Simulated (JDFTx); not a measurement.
GaN: geometry relaxation (part 1 of 4)

System: GaN (P6₃mc, 8 atoms in the cell).
Method: Kohn-Sham DFT of a periodic cell, PBEsol, PseudoDojo-SR-PBEsol-0.4.1-standard, no spin polarisation (JDFTx 1.7.0 (patched build)).

The structure derives from a Materials Project entry.

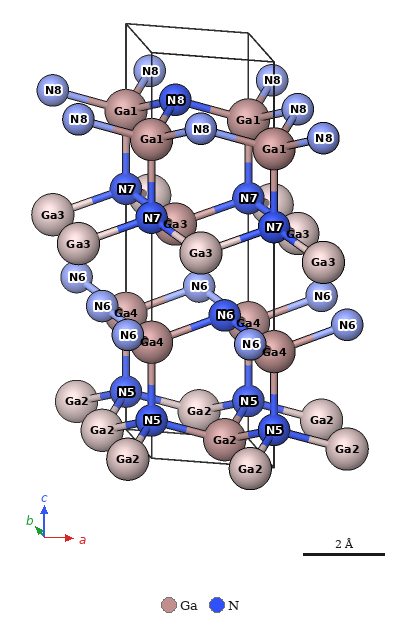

The structure as given in the input (ball-and-stick view of the cell of the calculation, seen slightly off an axis; neighbours outside the cell are drawn fainter; atoms are numbered from 1 in the order of the input).

The input:
```
lattice Hexagonal 6.0689268552 19.5715911166
coords-type Lattice
ion Ga     0.0000000000     0.0000000000     0.7858680000 1
ion Ga     0.6666666667     0.3333333333     0.0373490000 1
ion Ga     0.3333333333     0.6666666667     0.5373490000 1
ion Ga     0.0000000000     0.0000000000     0.2858680000 1
ion N      0.0000000000     0.0000000000     0.0930380000 1
ion N      0.6666666667     0.3333333333     0.3437450000 1
ion N      0.0000000000     0.0000000000     0.5930380000 1
ion N      0.3333333333     0.6666666667     0.8437450000 1

ion-species pseudo/Ga.upf
ion-species pseudo/N.upf
elec-cutoff 42 336
elec-ex-corr gga-PBEsol
kpoint-folding 4 4 1
elec-smearing Fermi 0.0018374661
elec-n-bands 46
electronic-SCF nIterations 100 energyDiffThreshold 1e-09
electronic-minimize nIterations 30 energyDiffThreshold 1e-7
forces-output-coords Cartesian
lattice-minimize nIterations 40 energyDiffThreshold 1e-6

dump-name run.$VAR
dump End Ecomponents EigStats BandEigs Kpoints Forces Stress
```

Hardware: 1 thread of Arm Neoverse N1, 98 GiB of memory available, shared host.

Launched with:
```bash
jdftx -c 1 -i GaN.in -o GaN.out
```

What the program printed:
```
*************** JDFTx 1.7.0 (patched build) ***************

Input parsed successfully to the following command list (including defaults):
[... the input with its defaults ...]

---------- Setting up symmetries ----------

Found 24 point-group symmetries of the bravais lattice
Found 12 space-group symmetries with basis
Applied RMS atom displacement 2.47763e-10 bohrs to make symmetries exact.

---------- Initializing the Grid ----------
R =
[      6.06893     -3.03446            0  ]
[            0      5.25584            0  ]
[            0            0      19.5716  ]
unit cell volume = 624.282
G =
[     1.0353   0.597733         -0  ]
[          0    1.19547          0  ]
[          0         -0   0.321036  ]
Minimum fftbox size, Smin = [  52  52  164  ]
Chosen fftbox size, S = [  54  54  168  ]

---------- Initializing tighter grid for wavefunction operations ----------
R =
[      6.06893     -3.03446            0  ]
[            0      5.25584            0  ]
[            0            0      19.5716  ]
unit cell volume = 624.282
G =
[     1.0353   0.597733         -0  ]
[          0    1.19547          0  ]
[          0         -0   0.321036  ]
Minimum fftbox size, Smin = [  36  36  116  ]
Chosen fftbox size, S = [  36  36  120  ]

---------- Exchange Correlation functional ----------
Initalized PBEsol GGA exchange.
Initalized PBEsol GGA correlation.

---------- Setting up pseudopotentials ----------
Width of ionic core gaussian charges (only for fluid interactions / plotting) set to 0

Reading pseudopotential file 'pseudo/Ga.upf':
  'Ga' pseudopotential, 'PBESOL' functional
  Generated using ONCVPSP code by D. R. Hamann
  13 valence electrons, 3 orbitals, 6 projectors, 1001 radial grid points, with lMax = 2
    3D    l: 2   occupation: 10.0   eigenvalue: -0.704192
    4S    l: 0   occupation:  2.0   eigenvalue: -0.329374
    4P    l: 1   occupation:  1.0   eigenvalue: -0.094479
  Core radius for overlap checks: 1.84 bohrs.

Reading pseudopotential file 'pseudo/N.upf':
  'N' pseudopotential, 'PBESOL' functional
  Generated using ONCVPSP code by D. R. Hamann
  5 valence electrons, 2 orbitals, 4 projectors, 1001 radial grid points, with lMax = 1
    2S    l: 0   occupation:  2.0   eigenvalue: -0.678237
    2P    l: 1   occupation:  3.0   eigenvalue: -0.258576
  Core radius for overlap checks: 1.31 bohrs.

Initialized 2 species with 8 total atoms.

Folded 1 k-points by 4x4x1 to 16 k-points.

---------- Setting up k-points, bands, fillings ----------
Reduced to 4 k-points under symmetry.
Computing the number of bands and number of electrons
Calculating initial fillings.
nElectrons:  72.000000   nBands: 46   nStates: 4

----- Setting up reduced wavefunction bases (one per k-point) -----
average nbasis = 8118.188 , ideal nbasis = 8116.121

---------- Setting up ewald sum ----------
Optimum gaussian width for ewald sums = 2.410952 bohr.
Real space sum over 1183 unit cells with max indices [  6  6  3  ]
Reciprocal space sum over 3509 terms with max indices [  5  5  14  ]

---------- Allocating electronic variables ----------
Initializing wave functions:  linear combination of atomic orbitals
Ga pseudo-atom occupations:   s ( 2 )  p ( 1 )  d ( 10 )
N pseudo-atom occupations:   s ( 2 )  p ( 3 )
	FillingsUpdate:  mu: +0.568104579  nElectrons: 72.000000
LCAOMinimize: Iter:   0  F: -307.7518874052267961  |grad|_K:  1.528e-02  alpha:  1.000e+00
	FillingsUpdate:  mu: +0.469916809  nElectrons: 72.000000
LCAOMinimize: Iter:   1  F: -308.2576906082696269  |grad|_K:  3.505e-03  alpha:  3.012e-01  linmin: -3.898e-01  cgtest:  9.357e-01
LCAOMinimize: Encountered beta<0, resetting CG.
[... 7 lines of inner loops ...]
LCAOMinimize: Iter:   5  F: -308.2838165392057022  |grad|_K:  8.030e-06  alpha:  5.390e-01  linmin:  1.873e-04  cgtest: -9.386e-04
	FillingsUpdate:  mu: +0.439333404  nElectrons: 72.000000
LCAOMinimize: Iter:   6  F: -308.2838166758700709  |grad|_K:  1.815e-06  alpha:  3.773e-01  linmin:  3.352e-05  cgtest:  4.061e-03
LCAOMinimize: Converged (|Delta F|<1.000000e-06 for 2 iters).

--------- Lattice Minimization ---------

-------- Electronic minimization -----------
Will mix electronic density at each iteration.
	FillingsUpdate:  mu: +0.439333404  nElectrons: 72.000000
	FillingsUpdate:  mu: +0.424618879  nElectrons: 72.000000
SCF: Cycle:  0   F: -308.473180523647329   dF: -1.894e-01   |Residual|: 1.547e-01   |deigs|: 2.636e-02
	FillingsUpdate:  mu: +0.412435338  nElectrons: 72.000000
SCF: Cycle:  1   F: -308.491810496203527   dF: -1.863e-02   |Residual|: 4.972e-02   |deigs|: 7.246e-03
	FillingsUpdate:  mu: +0.412794920  nElectrons: 72.000000
SCF: Cycle:  2   F: -308.492696138649194   dF: -8.856e-04   |Residual|: 2.201e-02   |deigs|: 1.066e-03
	FillingsUpdate:  mu: +0.413123570  nElectrons: 72.000000
SCF: Cycle:  3   F: -308.492828061257455   dF: -1.319e-04   |Residual|: 6.101e-03   |deigs|: 5.800e-04
	FillingsUpdate:  mu: +0.413264550  nElectrons: 72.000000
SCF: Cycle:  4   F: -308.492841583748259   dF: -1.352e-05   |Residual|: 1.919e-03   |deigs|: 2.712e-04
	FillingsUpdate:  mu: +0.413317342  nElectrons: 72.000000
SCF: Cycle:  5   F: -308.492844958336036   dF: -3.375e-06   |Residual|: 5.584e-04   |deigs|: 1.864e-04
	FillingsUpdate:  mu: +0.413371141  nElectrons: 72.000000
SCF: Cycle:  6   F: -308.492845929814848   dF: -9.715e-07   |Residual|: 1.934e-04   |deigs|: 7.543e-05
	FillingsUpdate:  mu: +0.413376955  nElectrons: 72.000000
SCF: Cycle:  7   F: -308.492846283134838   dF: -3.533e-07   |Residual|: 8.330e-05   |deigs|: 4.578e-05
	FillingsUpdate:  mu: +0.413378141  nElectrons: 72.000000
SCF: Cycle:  8   F: -308.492846432935210   dF: -1.498e-07   |Residual|: 3.374e-05   |deigs|: 4.715e-05
	FillingsUpdate:  mu: +0.413379057  nElectrons: 72.000000
SCF: Cycle:  9   F: -308.492846501586143   dF: -6.865e-08   |Residual|: 1.344e-05   |deigs|: 5.373e-05
	FillingsUpdate:  mu: +0.413379488  nElectrons: 72.000000
SCF: Cycle: 10   F: -308.492846532676140   dF: -3.109e-08   |Residual|: 8.625e-06   |deigs|: 6.445e-05
	FillingsUpdate:  mu: +0.413379043  nElectrons: 72.000000
SCF: Cycle: 11   F: -308.492846547072077   dF: -1.440e-08   |Residual|: 5.635e-06   |deigs|: 6.670e-05
	FillingsUpdate:  mu: +0.413378849  nElectrons: 72.000000
SCF: Cycle: 12   F: -308.492846553769596   dF: -6.698e-09   |Residual|: 1.942e-06   |deigs|: 7.415e-05
	FillingsUpdate:  mu: +0.413378758  nElectrons: 72.000000
SCF: Cycle: 13   F: -308.492846556823451   dF: -3.054e-09   |Residual|: 1.964e-06   |deigs|: 7.994e-05
	FillingsUpdate:  mu: +0.413378806  nElectrons: 72.000000
SCF: Cycle: 14   F: -308.492846558256588   dF: -1.433e-09   |Residual|: 1.201e-06   |deigs|: 6.842e-05
	FillingsUpdate:  mu: +0.413378774  nElectrons: 72.000000
SCF: Cycle: 15   F: -308.492846558891927   dF: -6.353e-10   |Residual|: 7.160e-07   |deigs|: 5.803e-05
	FillingsUpdate:  mu: +0.413378790  nElectrons: 72.000000
SCF: Cycle: 16   F: -308.492846559174666   dF: -2.827e-10   |Residual|: 7.405e-07   |deigs|: 5.030e-05
SCF: Converged (|Delta E|<1.000000e-09 for 2 iters).

Setting wave functions to eigenvectors of Hamiltonian
# Lattice vectors:
R =
[      6.06893     -3.03446            0  ]
[            0      5.25584            0  ]
[            0            0      19.5716  ]
unit cell volume = 624.282

# Strain tensor in Cartesian coordinates:
[            0            0            0  ]
[            0            0            0  ]
[            0            0            0  ]

# Stress tensor in Cartesian coordinates [Eh/a0^3]:
[  0.000310475            0            0  ]
[            0  0.000310475            0  ]
[            0            0  1.50329e-05  ]

# Ionic positions in lattice coordinates:
ion Ga   0.000000000000000   0.000000000000000   0.785868000000000 1
ion Ga   0.666666666666667   0.333333333333333   0.037349000000000 1
ion Ga   0.333333333333333   0.666666666666667   0.537349000000000 1
ion Ga   0.000000000000000   0.000000000000000   0.285868000000000 1
ion N   0.000000000000000   0.000000000000000   0.093038000000000 1
ion N   0.666666666666667   0.333333333333333   0.343745000000000 1
ion N   0.000000000000000   0.000000000000000   0.593038000000000 1
ion N   0.333333333333333   0.666666666666667   0.843745000000000 1

# Forces in Cartesian coordinates:
force Ga   0.000000000000000  -0.000000000000000   0.000236113019598 1
force Ga   0.000000000000000   0.000000000000000  -0.000502793296651 1
force Ga  -0.000000000000000  -0.000000000000000  -0.000502793296651 1
force Ga  -0.000000000000000   0.000000000000000   0.000236113019598 1
force N  -0.000000000000000  -0.000000000000000  -0.003655314359307 1
force N  -0.000000000000000   0.000000000000000   0.003927201457763 1
force N   0.000000000000000   0.000000000000000  -0.003655314359307 1
force N   0.000000000000000  -0.000000000000000   0.003927201457763 1

# Energy components:
   Eewald =     -234.3383752729354512
       EH =       85.6000453053560335
     Eloc =     -225.6642891880919137
      Enl =     -157.3099083096376205
      Exc =      -95.0728625299059900
 Exc_core =       38.3345276552225158
       KE =      279.9580173197787190
-------------------------------------
     Etot =     -308.4928450202137356
       TS =        0.0000015389609503
-------------------------------------
        F =     -308.4928465591746658

LatticeMinimize: Iter:   0  F: -308.492846559174666  |grad|_K:  3.299e-02

#--- Lowdin population analysis ---
# oxidation-state Ga +0.768 +0.873 +0.873 +0.768
# oxidation-state N -0.771 -0.797 -0.771 -0.797

-------- Electronic minimization -----------
Will mix electronic density at each iteration.
	FillingsUpdate:  mu: +0.413378790  nElectrons: 72.000000
	FillingsUpdate:  mu: +0.416934260  nElectrons: 72.000000
SCF: Cycle:  0   F: -308.493843388127800   dF: -1.589e-04   |Residual|: 2.780e-03   |deigs|: 1.303e-04
	FillingsUpdate:  mu: +0.417155393  nElectrons: 72.000000
SCF: Cycle:  1   F: -308.493854892751131   dF: -1.150e-05   |Residual|: 9.258e-04   |deigs|: 3.127e-04
	FillingsUpdate:  mu: +0.417141159  nElectrons: 72.000000
SCF: Cycle:  2   F: -308.493856013282254   dF: -1.121e-06   |Residual|: 3.457e-04   |deigs|: 1.307e-04
	FillingsUpdate:  mu: +0.417119436  nElectrons: 72.000000
SCF: Cycle:  3   F: -308.493856276948918   dF: -2.637e-07   |Residual|: 1.744e-04   |deigs|: 5.142e-05
	FillingsUpdate:  mu: +0.417107041  nElectrons: 72.000000
SCF: Cycle:  4   F: -308.493856334386010   dF: -5.744e-08   |Residual|: 9.230e-05   |deigs|: 2.075e-05
	FillingsUpdate:  mu: +0.417105946  nElectrons: 72.000000
SCF: Cycle:  5   F: -308.493856350386636   dF: -1.600e-08   |Residual|: 4.519e-05   |deigs|: 1.613e-05
	FillingsUpdate:  mu: +0.417104692  nElectrons: 72.000000
SCF: Cycle:  6   F: -308.493856355404603   dF: -5.018e-09   |Residual|: 1.001e-05   |deigs|: 1.445e-05
	FillingsUpdate:  mu: +0.417104359  nElectrons: 72.000000
SCF: Cycle:  7   F: -308.493856357070399   dF: -1.666e-09   |Residual|: 8.682e-06   |deigs|: 1.110e-05
	FillingsUpdate:  mu: +0.417104390  nElectrons: 72.000000
SCF: Cycle:  8   F: -308.493856357721484   dF: -6.511e-10   |Residual|: 2.322e-06   |deigs|: 1.671e-05
	FillingsUpdate:  mu: +0.417104262  nElectrons: 72.000000
SCF: Cycle:  9   F: -308.493856357953575   dF: -2.321e-10   |Residual|: 1.564e-06   |deigs|: 2.089e-05
SCF: Converged (|Delta E|<1.000000e-09 for 2 iters).

Setting wave functions to eigenvectors of Hamiltonian
# Lattice vectors:
R =
[      6.05282     -3.02641            0  ]
[            0       5.2419            0  ]
[            0            0      19.5691  ]
unit cell volume = 620.893

# Strain tensor in Cartesian coordinates:
[  -0.00265351            0            0  ]
[            0  -0.00265351            0  ]
[            0            0 -0.000128481  ]

# Stress tensor in Cartesian coordinates [Eh/a0^3]:
[  0.000265852            0            0  ]
[            0  0.000265852            0  ]
[            0            0  7.34578e-06  ]

# Ionic positions in lattice coordinates:
ion Ga  -0.000000000000000  -0.000000000000000   0.785879997558750 1
ion Ga   0.666666666666667   0.333333333333333   0.037323243534979 1
ion Ga   0.333333333333333   0.666666666666667   0.537323243534979 1
ion Ga   0.000000000000000   0.000000000000000   0.285879997558750 1
ion N   0.000000000000000  -0.000000000000000   0.092851167154225 1
ion N   0.666666666666667   0.333333333333333   0.343945591752046 1
ion N   0.000000000000000  -0.000000000000000   0.592851167154225 1
ion N   0.333333333333333   0.666666666666667   0.843945591752046 1

# Forces in Cartesian coordinates:
force Ga   0.000000000000000  -0.000000000000000  -0.000354821394732 1
force Ga  -0.000000000000000   0.000000000000000  -0.001340349882827 1
force Ga  -0.000000000000000  -0.000000000000000  -0.001340349882827 1
force Ga   0.000000000000000   0.000000000000000  -0.000354821394732 1
force N   0.000000000000000   0.000000000000000  -0.002474338703366 1
force N  -0.000000000000000  -0.000000000000000   0.004174747150241 1
force N  -0.000000000000000  -0.000000000000000  -0.002474338703366 1
force N   0.000000000000000   0.000000000000000   0.004174747150241 1

# Energy components:
   Eewald =     -234.7506054351823934
       EH =       85.3996031112351801
     Eloc =     -225.0766315786358973
      Enl =     -157.3112672378304353
      Exc =      -95.0887033996847180
 Exc_core =       38.3345277392589594
       KE =      279.9992214259726779
-------------------------------------
     Etot =     -308.4938553748665981
       TS =        0.0000009830869591
-------------------------------------
        F =     -308.4938563579535753

LatticeMinimize: Iter:   1  F: -308.493856357953575  |grad|_K:  2.824e-02  alpha:  1.000e+00  linmin: -4.676e-01

#--- Lowdin population analysis ---
# oxidation-state Ga +0.769 +0.876 +0.876 +0.769
# oxidation-state N -0.773 -0.798 -0.773 -0.798

-------- Electronic minimization -----------
Will mix electronic density at each iteration.
	FillingsUpdate:  mu: +0.417104262  nElectrons: 72.000000
	FillingsUpdate:  mu: +0.431630575  nElectrons: 72.000000
SCF: Cycle:  0   F: -308.460070177833188   dF: -6.658e-02   |Residual|: 1.469e-01   |deigs|: 2.220e-03
	FillingsUpdate:  mu: +0.433963847  nElectrons: 72.000000
SCF: Cycle:  1   F: -308.492064164488454   dF: -3.199e-02   |Residual|: 5.002e-02   |deigs|: 4.821e-03
	FillingsUpdate:  mu: +0.434971252  nElectrons: 72.000000
SCF: Cycle:  2   F: -308.496505239850592   dF: -4.441e-03   |Residual|: 1.634e-02   |deigs|: 2.462e-03
	FillingsUpdate:  mu: +0.434916936  nElectrons: 72.000000
SCF: Cycle:  3   F: -308.496633482884192   dF: -1.282e-04   |Residual|: 3.765e-03   |deigs|: 3.382e-04
	FillingsUpdate:  mu: +0.434950424  nElectrons: 72.000000
SCF: Cycle:  4   F: -308.496643989261315   dF: -1.051e-05   |Residual|: 1.428e-03   |deigs|: 1.033e-04
	FillingsUpdate:  mu: +0.434998666  nElectrons: 72.000000
SCF: Cycle:  5   F: -308.496645645857654   dF: -1.657e-06   |Residual|: 6.427e-04   |deigs|: 5.829e-05
	FillingsUpdate:  mu: +0.434985919  nElectrons: 72.000000
SCF: Cycle:  6   F: -308.496646279969923   dF: -6.341e-07   |Residual|: 2.116e-04   |deigs|: 3.415e-05
	FillingsUpdate:  mu: +0.434984563  nElectrons: 72.000000
SCF: Cycle:  7   F: -308.496646412188568   dF: -1.322e-07   |Residual|: 1.238e-04   |deigs|: 2.719e-05
	FillingsUpdate:  mu: +0.434988839  nElectrons: 72.000000
SCF: Cycle:  8   F: -308.496646483029224   dF: -7.084e-08   |Residual|: 2.472e-05   |deigs|: 2.206e-05
	FillingsUpdate:  mu: +0.434989847  nElectrons: 72.000000
SCF: Cycle:  9   F: -308.496646507338539   dF: -2.431e-08   |Residual|: 1.501e-05   |deigs|: 2.037e-05
	FillingsUpdate:  mu: +0.434990221  nElectrons: 72.000000
SCF: Cycle: 10   F: -308.496646517849854   dF: -1.051e-08   |Residual|: 2.042e-05   |deigs|: 2.176e-05
	FillingsUpdate:  mu: +0.434989777  nElectrons: 72.000000
SCF: Cycle: 11   F: -308.496646523184097   dF: -5.334e-09   |Residual|: 5.377e-06   |deigs|: 2.434e-05
	FillingsUpdate:  mu: +0.434989842  nElectrons: 72.000000
SCF: Cycle: 12   F: -308.496646525225572   dF: -2.041e-09   |Residual|: 3.424e-06   |deigs|: 2.241e-05
	FillingsUpdate:  mu: +0.434989922  nElectrons: 72.000000
SCF: Cycle: 13   F: -308.496646526191284   dF: -9.657e-10   |Residual|: 1.679e-06   |deigs|: 1.988e-05
	FillingsUpdate:  mu: +0.434989926  nElectrons: 72.000000
SCF: Cycle: 14   F: -308.496646526643133   dF: -4.518e-10   |Residual|: 1.776e-06   |deigs|: 2.037e-05
SCF: Converged (|Delta E|<1.000000e-09 for 2 iters).

Setting wave functions to eigenvectors of Hamiltonian
# Lattice vectors:
R =
[      5.97434     -2.98717            0  ]
[            0      5.17393            0  ]
[            0            0      19.5641  ]
unit cell volume = 604.744

# Strain tensor in Cartesian coordinates:
[   -0.0155853            0            0  ]
[            0   -0.0155853            0  ]
[            0            0 -0.000381098  ]

# Stress tensor in Cartesian coordinates [Eh/a0^3]:
[  3.75306e-05            0            0  ]
[            0  3.75306e-05            0  ]
[            0            0 -2.82069e-05  ]

# Ionic positions in lattice coordinates:
ion Ga  -0.000000000000000  -0.000000000000000   0.785711686013274 1
ion Ga   0.666666666666667   0.333333333333333   0.036825038478981 1
ion Ga   0.333333333333333   0.666666666666667   0.536825038478981 1
ion Ga   0.000000000000000   0.000000000000000   0.285711686013274 1
ion N  -0.000000000000000  -0.000000000000000   0.092198644061337 1
ion N   0.666666666666667   0.333333333333333   0.345264631446409 1
ion N   0.000000000000000  -0.000000000000000   0.592198644061336 1
ion N   0.333333333333333   0.666666666666667   0.845264631446409 1

# Forces in Cartesian coordinates:
force Ga   0.000000000000000   0.000000000000000  -0.002983701149518 1
force Ga   0.000000000000000  -0.000000000000000  -0.005367284821949 1
force Ga  -0.000000000000000  -0.000000000000000  -0.005367284821949 1
force Ga  -0.000000000000000  -0.000000000000000  -0.002983701149518 1
force N   0.000000000000000   0.000000000000000   0.002983246559999 1
force N  -0.000000000000000   0.000000000000000   0.005395564354489 1
force N   0.000000000000000   0.000000000000000   0.002983246559999 1
force N   0.000000000000000   0.000000000000000   0.005395564354488 1

# Energy components:
   Eewald =     -236.7856407692613629
       EH =       84.4030271802961636
     Eloc =     -222.1652194880869331
      Enl =     -157.3178891734207241
      Exc =      -95.1648391726229761
 Exc_core =       38.3345276118929945
       KE =      280.1993873886110009
-------------------------------------
     Etot =     -308.4966464225918230
       TS =        0.0000001040513020
-------------------------------------
        F =     -308.4966465266431328

LatticeMinimize: Iter:   2  F: -308.496646526643133  |grad|_K:  1.302e-02  alpha:  1.000e+00  linmin: -5.053e-01
```

Run time: the PBEsol cell relaxation behind this (8 atoms in its input) took 18 min of wall time on one thread of Arm Neoverse N1. The machine was shared with other jobs.
